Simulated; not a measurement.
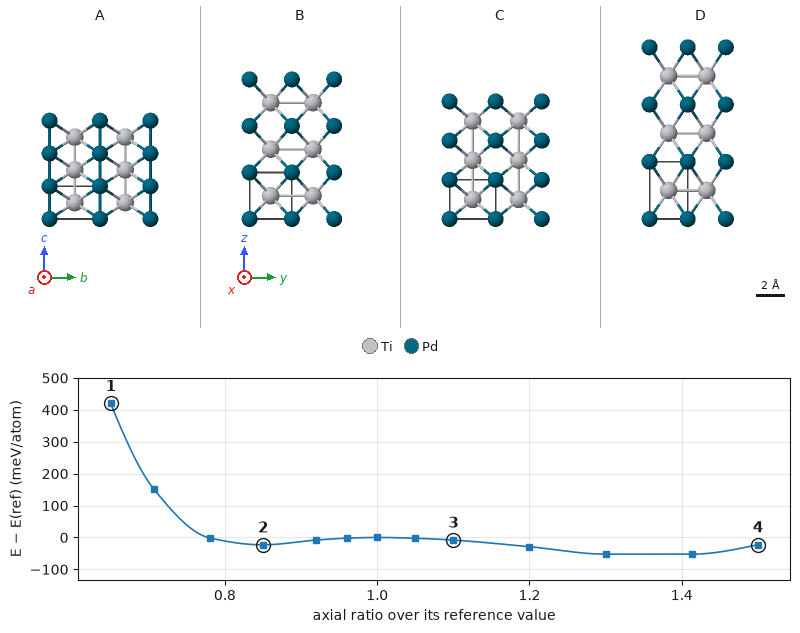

Energy scan for solid TiPd (Pm-3m), in which the ratio of the cell's length along z to its lengths across, counted as 1 for the reference, is changed at fixed volume (a tetragonal or Bain path), with the atoms kept at their fractional coordinates. x, y and z are the Cartesian axes of the input. The frames are shuffled; the numbered points of the plot belong to them. A ball-and-stick model of the cell of the calculation, repeated 2 × 2 × 3 with one cell outlined, seen along the a axis.

Method: DFT PBEsol, scalar-relativistic, plane waves, PAW. Set-up: plane-wave cutoff 420 eV; k-point mesh 16 × 16 × 16; occupations gaussian; smearing width 0.15 eV; no spin polarisation. Energies (free energies at the smearing named) are counted from the cell as listed in its source, which wasn't relaxed.

> Match the frames to the points.

Point 1 is frame A (the relative ratio 0.65, 420 meV/atom); 2 is frame C (the relative ratio 0.85, −23 meV/atom); 3 is frame B (the relative ratio 1.10, −8 meV/atom); 4 is frame D (the relative ratio 1.50, −23 meV/atom). The lowest computed point lies at the relative ratio 1.414 (−52 meV/atom). Further local minima among the points: 0.85 (−23 meV/atom). A local maximum lies at 1.00 (0 meV/atom). The end points stand at 420 meV/atom (0.65) and −23 meV/atom (1.50). The unrelaxed reference is under a pressure of −6.9 GPa. The distortion takes the space group from Pm-3m to P4/mmm. At the relative ratio 1.50 the cell of the drawing goes a 3.180 → 2.778 Å, b 3.180 → 2.778 Å, c 3.180 → 4.167 Å.

Time and hardware: 13 of the runs behind this (PBEsol single point; inputs of 2 atoms) took 5.4 to 18 s of wall time each (median 12 s), on one thread of Arm Neoverse V1. Launch command: `dft run input.yaml --threads 1 --pin off --max-ram 2560MiB --backend cpu --events-out ev --progress --plain --runs-dir out`. The hosts were shared with other jobs. The program was a development build.
